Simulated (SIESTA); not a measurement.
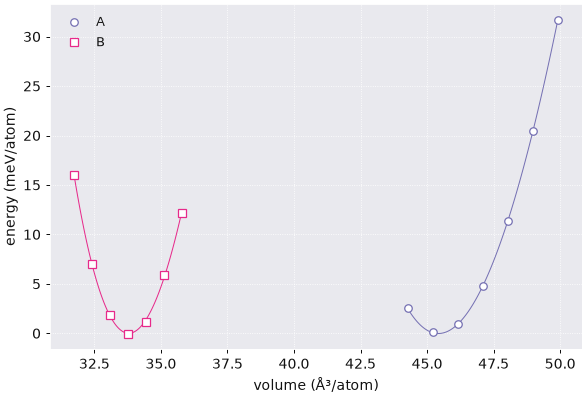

The figure compares two calculations of the energy against volume, each curve from its own zero. The first is for MgTe, space group F-43m (No. 216).

The cell holds 2 atoms.

How it was computed, with SIESTA 5.4.2: DFT in numerical atomic orbitals with pseudopotentials, no spin polarisation; energies at scaled volumes of the given cell, shape and fractions fixed, counted from the fit's minimum, third-order Birch-Murnaghan fit. Level: PBEsol.

k mesh 7×7×7; occupations Fermi–Dirac; smearing width 0.05 eV; potentials PseudoDojo 0.4 standard, converted to PSML, two zetas on semicore shells; program settings basis DZP, mesh cutoff 800 Ry.

In the second, Mg is replaced by Sn on all its sites, which gives SnTe in the same structure.

> Which of A and B is the second calculation, and what did the change do?

A. The equilibrium volume rises from 33.79 to 45.42 Å³/atom (+34 %) and the bulk modulus falls from 36.9 to 26.6 GPa (−28 %).

For both, limits of the calculation: mulliken charges of long orbitals.

V0 and the bulk modulus come from third-order Birch–Murnaghan fits.

Time and hardware: two timed runs behind this (PBEsol equation of state; inputs of 2 atoms) took 1.8 min of wall time each, on one thread of AMD EPYC 9R45 (Zen 5). The hosts were shared with other jobs.
